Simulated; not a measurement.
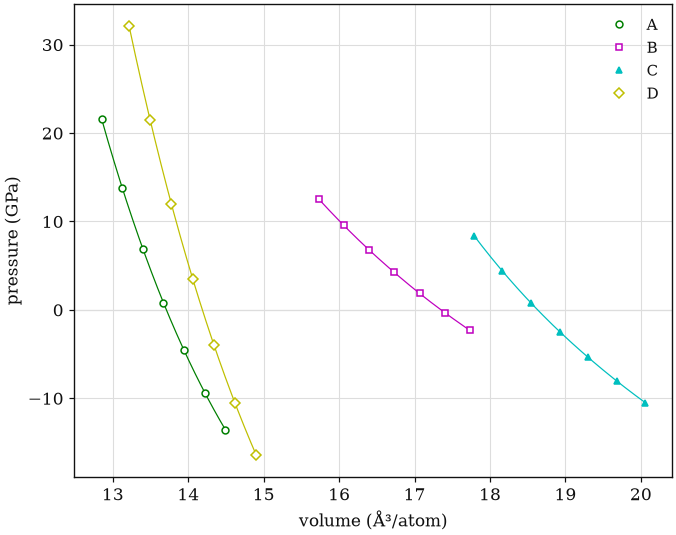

The figure shows the pressure against volume, with one curve for each element, for Ir, Nb, Rh and Ti (all in space group Fm-3m (No. 225)). The labels are replaced by letters.

How it was computed, with an electronic-structure code: plane-wave DFT, no spin polarisation; energies at scaled volumes of the given cell, shape and fractions fixed, counted from the fit's minimum, third-order Birch-Murnaghan fit. Level: r2SCAN.

- occupations: Fermi–Dirac
- smearing width: 0.05 eV
- potentials: built-in PAW
- wave cutoff: 500 eV
- density cutoff: 2000 eV

Which letter stands for which compound?

Answer. A: Rh; B: Ti; C: Nb; D: Ir.

Time and hardware: 4 timed runs behind this (r2SCAN equation of state) took 10 to 14 s of wall time each, on 1 to 2 threads of various AMD EPYC, Arm Neoverse and Intel Xeon processors. Shared hosts; development build.
